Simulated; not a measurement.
```cif
data_structure
_symmetry_space_group_name_H-M 'P 1'
_symmetry_Int_Tables_number 1
_cell_length_a 2.7995
_cell_length_b 2.7995
_cell_length_c 4.6279
_cell_angle_alpha 90.000
_cell_angle_beta 90.000
_cell_angle_gamma 120.000
_cell_volume 31.41
loop_
_atom_site_label
_atom_site_type_symbol
_atom_site_fract_x
_atom_site_fract_y
_atom_site_fract_z
_atom_site_occupancy
Al1 Al 0.33333 0.66667 0.25000 1
Al2 Al 0.66667 0.33333 0.75000 1
```

Space group P6₃/mmc; a structure from a database of computed crystals, not necessarily the ambient phase.

Method: Kohn-Sham DFT of a periodic cell, RPBE with D4, built-in PAW.

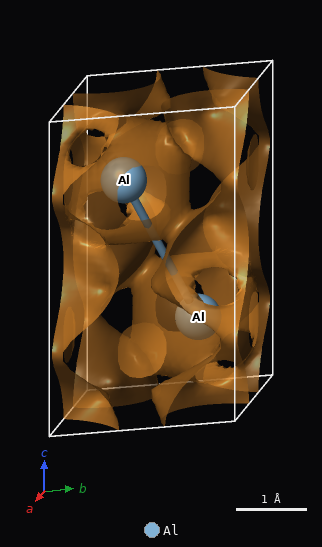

Al. Isosurface of the electron localisation function at 0.55 (orange), seen slightly off an axis. Core shells and regions of very low density are left out. Sticks mark near contacts.

In a PAW calculation such maps are meaningful between the atoms, not at the nuclei.

Where are the electrons localised?

Answer. The surface consists of one network that runs through the whole crystal, counted in one cell of 2 atoms. Any copies at cell faces, edges or corners count once. There are no localised bonds or lone pairs at this value. Profiles from the grid: Al–Al (2.80 Å): the ELF peaks at about 0.65 between the atoms.

Does the calculation make it a metal, or give it a gap?

Answer. It has no gap at the Fermi level in this calculation.

Run time: the RPBE+D4 cell relaxation behind this (2 atoms in its input) needed 13 s on 2 threads of Intel Xeon at 2.5 GHz (Skylake/Cascade Lake), with a peak memory of 0.32 GiB. The command was `dft run input.yaml --threads 2 --pin off --max-ram 5632MiB --backend cpu --events-out ev --progress --plain --runs-dir out`. The host was shared, and the program was a development build.
